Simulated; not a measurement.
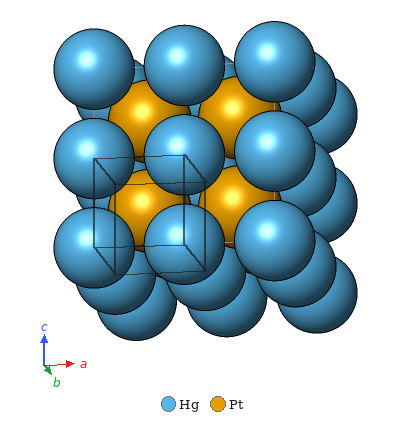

View from a general direction, drawn as a space-filling model. Solid lines give the conventional unit cell, repeated here 2×2×2 times. Cell: a = 2.971 Å, b = 3.825 Å, c = 2.971 Å, α = 90.00°, β = 90.00°, γ = 90.00°.

The stoichiometry is HgPt. Space group: Pmm2 (No. 25). Lattice: primitive orthorhombic. The cell comprises 1 formula unit: 1 Hg, 1 Pt. Hg is coordinated by eight Pt and four Hg in a distorted cuboctahedral arrangement (about 2.8 to 2.9 Å to Pt, 3.0 Å to Hg). Each Pt is bonded to eight Hg and four Pt in a distorted cuboctahedral arrangement (about 2.8 to 2.9 Å to Hg, 3.0 Å to Pt).

The initial geometry was a structure as deposited in the Crystallography Open Database. The cell was then strained or its atoms displaced on purpose. It went into a calculation with the program.

At this level of theory the run's own cell isn't at rest (compressed, at 13 GPa), so its distances can differ from those at equilibrium, the more so the softer the solid.

Cost: the run behind this (2 atoms in its input) took 28 s on one thread of Arm Neoverse V1, with a peak memory of 0.51 GiB. Command: `dft run input.yaml --threads 1 --pin off --max-ram 2048MiB --backend cpu --events-out ev --progress --plain --runs-dir out`. The host was shared with other jobs. The program was a development build.
